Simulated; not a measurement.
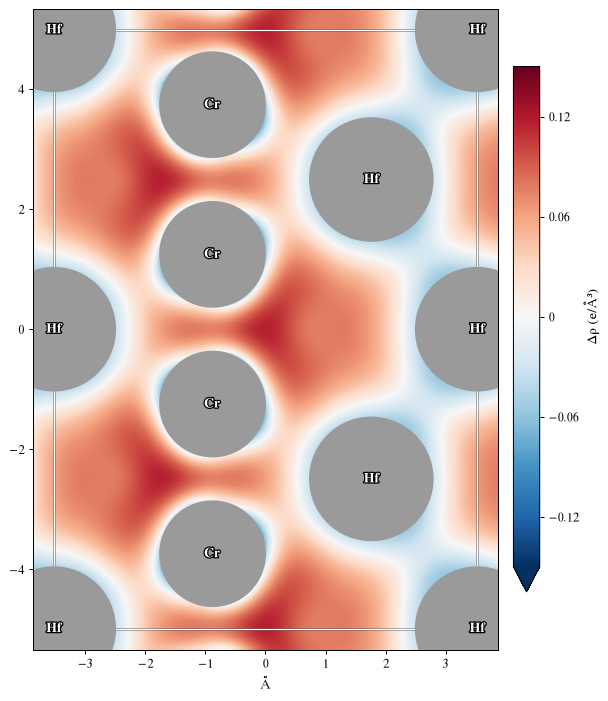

The picture shows: HfCr2. Deformation density (self-consistent density less superposed neutral spherical atoms): a map on the (110) plane of the conventional cell, with grey discs over the atomic cores. Cores are masked to 1.0 Å (Hf) and 0.9 Å (Cr).

Space group Fd-3m; the calculation finds a residual pressure of about −4 GPa at this fixed cell; computed without spin polarisation. The cell comes from a database of computed structures, not from a measurement.

Method: DFT PBEsol, scalar-relativistic, plane waves, PAW.

In a PAW calculation such maps are meaningful between the atoms, not at the nuclei.

Question: What does the deformation density say about the bonding?

Answer: Cr–Cr (2.49 Å): Δρ is +0.08 e/Å³ at the midpoint. Cr–Hf (2.92 Å): Δρ is +0.02 e/Å³ at the midpoint. Hf–Hf (3.05 Å): Δρ is −0.02 e/Å³ at the midpoint. Over the whole cell, outside the masked cores, the largest gain, 0.12 e/Å³, lies 1.5 Å from a chromium nucleus, and the largest loss lies at the edge of the masked cores of Hf and Cr. In all about 0.38 e an atom is rearranged against the free atoms. Bader charges: Hf +1.06 and Cr −0.53 e. Among metals such charges hang on how the charge between the atoms is shared out.

The run took 32 s on 2 threads of Arm Neoverse N1 (shared host), peak memory 0.48 GiB.
